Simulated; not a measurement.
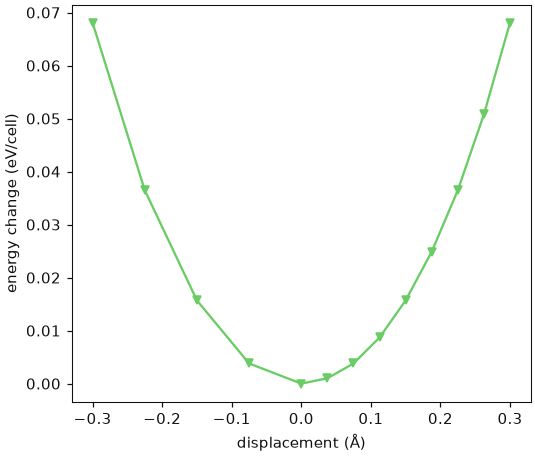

The picture above shows the energy change against displacement for HgBr, space group I4/mmm (No. 139).

Structure:
```
CELL_PARAMETERS angstrom
-2.33000 2.33000 5.56000
2.33000 -2.33000 5.56000
2.33000 2.33000 -5.56000
ATOMIC_POSITIONS crystal
Hg 0.10800 0.10800 0.00000
Hg 0.89200 0.89200 0.00000
Br 0.35800 0.35800 0.00000
Br 0.64200 0.64200 0.00000
```

How it was computed, with an electronic-structure code: all atoms of one element of a crystal moved along a line, all else fixed, by plane-wave density functional theory with PAW datasets, free energies less that of the undisturbed cell, pressure positive in compression; scalar-relativistic. Level: r2SCAN, no spin polarisation.

wave cutoff 500 eV; k mesh 8×8×8; occupations Gaussian; smearing width 0.05 eV; k shift (0, 0, 0) (mesh steps); start as given; moved element Hg; direction (0.7071, −0.7071, 0) (Cartesian unit vector).

The points at displacement −0.225, −0.075, 0.15 and 0.3 follow from computed ones by symmetry.

From this curve and the settings, what does the calculation give for the force along the direction (sum over moved atoms), pressure and gap on the k mesh at the same points?

The force along the direction (sum over moved atoms) falls from 0.50 eV/Å at displacement −0.3000 Å to −0.50 eV/Å at 0.3000 Å, and changes sign near 0.000 Å. The pressure goes from 2.029 GPa at displacement −0.3000 Å to 2.029 GPa at 0.3000 Å, not monotonically, with a low of 1.531 GPa at 0.0000 Å. The gap on the k mesh stays open and runs from 1.813 eV at displacement −0.3000 Å to 1.813 eV at 0.3000 Å, with its largest value, 1.827 eV, at 0.0000 Å.

| displacement (Å) | force along the direction (sum over moved atoms) (eV/Å) | pressure (GPa) | gap on the k mesh (eV) |
| --- | --- | --- | --- |
| −0.3000 | 0.50 | 2.029 | 1.813 |
| −0.2250 | 0.34 | 1.801 | 1.819 |
| −0.1500 | 0.21 | 1.648 | 1.823 |
| −0.0750 | 0.10 | 1.560 | 1.826 |
| 0.0000 | 0.00 | 1.531 | 1.827 |
| 0.0375 | −0.05 | 1.538 | 1.826 |
| 0.0750 | −0.10 | 1.560 | 1.826 |
| 0.1125 | −0.16 | 1.597 | 1.825 |
| 0.1500 | −0.21 | 1.648 | 1.823 |
| 0.1875 | −0.28 | 1.716 | 1.822 |
| 0.2250 | −0.34 | 1.801 | 1.819 |
| 0.2625 | −0.42 | 1.905 | 1.817 |
| 0.3000 | −0.50 | 2.029 | 1.813 |

Caveats: reference crystal is not relaxed.

Run times: 9 of the runs behind this (r2SCAN single point; inputs of 4 atoms) needed 33 to 99 s of wall time each (median 72 s), on one thread of Arm Neoverse V1. Launch command: `dft run input.yaml --threads 1 --pin off --max-ram 2560MiB --backend cpu --events-out ev --progress --plain --runs-dir out`. The hosts were shared, and the program was a development build.
